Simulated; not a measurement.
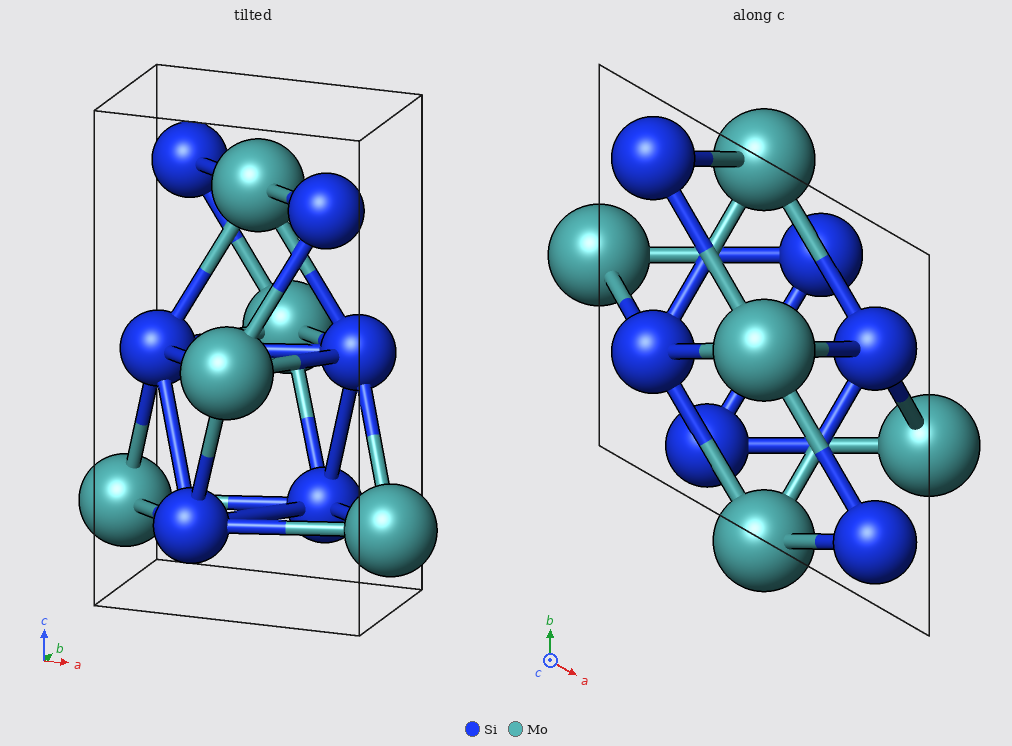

The image is a ball-and-stick drawing of a crystal, viewed slightly off an axis and along the c axis. Thin lines show the conventional unit cell, with boundary atoms drawn in all their periodic places.

Si2Mo, space group P6_222 (No. 180), a = 4.584 Å, b = 4.584 Å, c = 6.577 Å, α = 90.00°, β = 90.00°, γ = 120.00°. The structure comes from a structure listed in the Materials Project. Earlier steps of the study may have refined or changed the cell and positions. It was run through an electronic-structure code as a DFT input.

This one geometry was computed with an electronic-structure code (DFT, plane waves, PAW) at four levels of theory: r2SCAN, HSE06, PBE with spin-orbit coupling and PBE. It was relaxed beforehand with r2SCAN.

### Which level gives the highest pressure at this volume, and what does that say about its equilibrium volume?

Highest: PBE with spin-orbit coupling (3.8 GPa) and PBE (3.8 GPa), which points to the largest equilibrium volume. Lowest, with the smallest volume: HSE06 (-2.2 GPa). Levels within 0.5 GPa of each other can't be told apart.

### How does the band gap change with the level of theory?

PBE with spin-orbit coupling: a gap of 0.05 eV, indirect; PBE: a gap of 0.05 eV, indirect; r2SCAN: a gap of 0.16 eV, indirect; HSE06: a gap of 0.54 eV, indirect.

### Collect the results in a table.

| level | cutoff (eV) | k-mesh of the run's cell | gap (eV) | pressure (GPa) |
| --- | --- | --- | --- | --- |
| r2SCAN | 500 | 6×6×4 | 0.16 | 0.0 |
| HSE06 | 420 | 6×6×2 | 0.54 | -2.2 |
| PBE with spin-orbit coupling | 420 | 6×6×4 | 0.05 | 3.8 |
| PBE | 420 | 6×6×4 | 0.05 | 3.8 |

Gaps are taken on the k-mesh, the band path or extra points of each run.

Time and hardware: 4 timed runs behind this (inputs of 9 atoms) needed 22 s to 3.3 min of wall time each, on one thread of AMD EPYC 7R13 (Zen 3), plus one NVIDIA H100 GPU for 2 of the runs. Among them: r2SCAN single point, 22 s on one thread; PBE band structure, 27 s on one thread; HSE06 single point, 3.3 min on one NVIDIA H100 GPU, with one thread. The times give a sense of scale, and aren't a controlled comparison. The hosts were shared with other jobs. The program was a development build.
